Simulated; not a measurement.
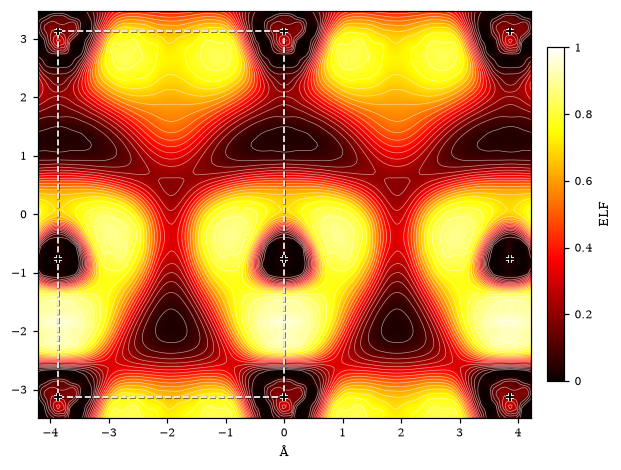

The electron localisation function on a plane through atoms (crosses mark nuclei in the plane).

Theory: DFT, PBE, plane waves, PAW.

Candidates:
A. BN, a = 2.60 Å, b = 4.33 Å, c = 6.52 Å, α = 90.00°, β = 90.00°, γ = 90.00°. Space group Cmcm; started from the measured structure prototype, which need not be the ambient phase; changed on purpose from its base cell (uniaxial x strain +4.0%); computed pressure about −9 GPa in this cell.
B. CdTe, a = 6.49 Å, b = 6.49 Å, c = 6.49 Å, α = 90.00°, β = 90.00°, γ = 90.00°. Space group F-43m; started from the zincblende prototype, which need not be the ambient phase; changed on purpose from its base cell (hydrostatic strain -1.0%); computed pressure about 2 GPa in this cell.
C. AlP, a = 3.87 Å, b = 3.87 Å, c = 6.26 Å, α = 90.00°, β = 90.00°, γ = 120.00°. Space group P6₃mc; started from the wurtzite prototype, which need not be the ambient phase; changed on purpose from its base cell (uniaxial z strain -1.5%); computed pressure about 3 GPa in this cell.

Question: Which candidate gave the map?

Answer: Candidate C: AlP on the (100) plane of the conventional cell, which holds Al and P. Al–P (2.36 Å): the ELF peaks at about 0.95 between the atoms, as expected for a covalent bond.

Run times: 3 timed runs behind this (PBE single point; inputs of 2 to 4 atoms) took 2.1 to 2.6 s of wall time each, on 4 threads of Intel Xeon at 2.7 GHz. Launch command: `dft run input.yaml --threads 4 --pin off --max-ram 4608MiB --backend cpu --events-out ev --progress --plain --runs-dir out`. The hosts were shared, so the times are rough. The program was a development build.
